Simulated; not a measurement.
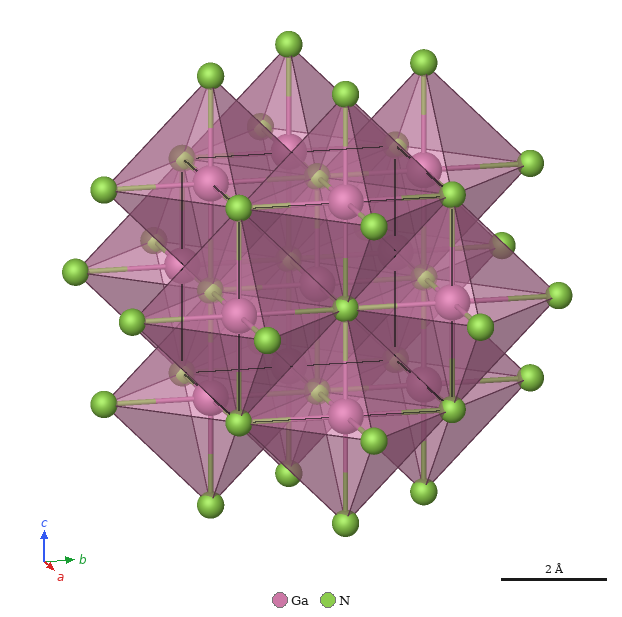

The crystal in a polyhedral representation, seen slightly off an axis. The conventional unit cell is outlined; an atom on or near a face, edge or corner is repeated at each equivalent position. Some atoms of the next cells are drawn as well.

GaN, rock salt (NaCl type), space group Fm-3m (No. 225), a = 4.217 Å, b = 4.217 Å, c = 4.217 Å, α = 90.00°, β = 90.00°, γ = 90.00°. It derives from a structure as deposited in the Crystallography Open Database. Earlier steps of the study may have refined or changed the cell and positions. A calculation with the program used it as input.

This one geometry was computed with an electronic-structure code (DFT, plane waves, PAW) at six levels of theory: r2SCAN0, HSE06, PBE with spin-orbit coupling, dielectric-dependent PBE0 (fraction 1/eps_inf of PBE), LDA and PBE. It was relaxed beforehand with r2SCAN.

> Which level gives the highest pressure at this volume, and what does that say about its equilibrium volume?

Highest: PBE with spin-orbit coupling (8.2 GPa) and PBE (8.2 GPa), which points to the largest equilibrium volume. Lowest, with the smallest volume: r2SCAN0 (-6.2 GPa) and LDA (-6.1 GPa). Levels within 0.5 GPa of each other can't be told apart.

> How does the band gap change with the level of theory?

LDA: a gap of 0.43 eV, indirect; PBE with spin-orbit coupling: a gap of 0.63 eV, indirect; PBE: a gap of 0.64 eV, indirect; dielectric-dependent PBE0 (fraction 1/eps_inf of PBE): a gap of 1.58 eV, indirect; HSE06: a gap of 1.90 eV, indirect; r2SCAN0: a gap of 2.98 eV, indirect.

> Collect the results in a table.

| level | cutoff (eV) | k-mesh of the run's cell | gap (eV) | pressure (GPa) |
| --- | --- | --- | --- | --- |
| r2SCAN0 | 500 | 8×8×8 | 2.98 | -6.2 |
| HSE06 | 420 | 8×8×8 | 1.90 | -1.4 |
| PBE with spin-orbit coupling | 420 | 10×10×10 | 0.63 | 8.2 |
| dielectric-dependent PBE0 (fraction 1/eps_inf of PBE) | 420 | 8×8×8 | 1.58 | 3.2 |
| LDA | 420 | 10×10×10 | 0.43 | -6.1 |
| PBE | 420 | 10×10×10 | 0.64 | 8.2 |

Gaps are taken on the k-mesh, the band path or extra points of each run.

Run times: 6 timed runs behind this (inputs of 2 atoms) took 0.82 to 68 s of wall time each (median 27 s), on 2 threads of Arm Neoverse V1. Of these: LDA single point, 0.82 s; PBE band structure, 0.93 s; HSE06 single point, 52 s; r2SCAN0 single point, 68 s. Launch command: `dft run input.yaml --threads 2 --pin off --max-ram 2211MiB --backend cpu --events-out ev --progress --plain --runs-dir out`. This isn't a like-for-like benchmark. The hosts were shared, so the times are rough. The program was a development build.
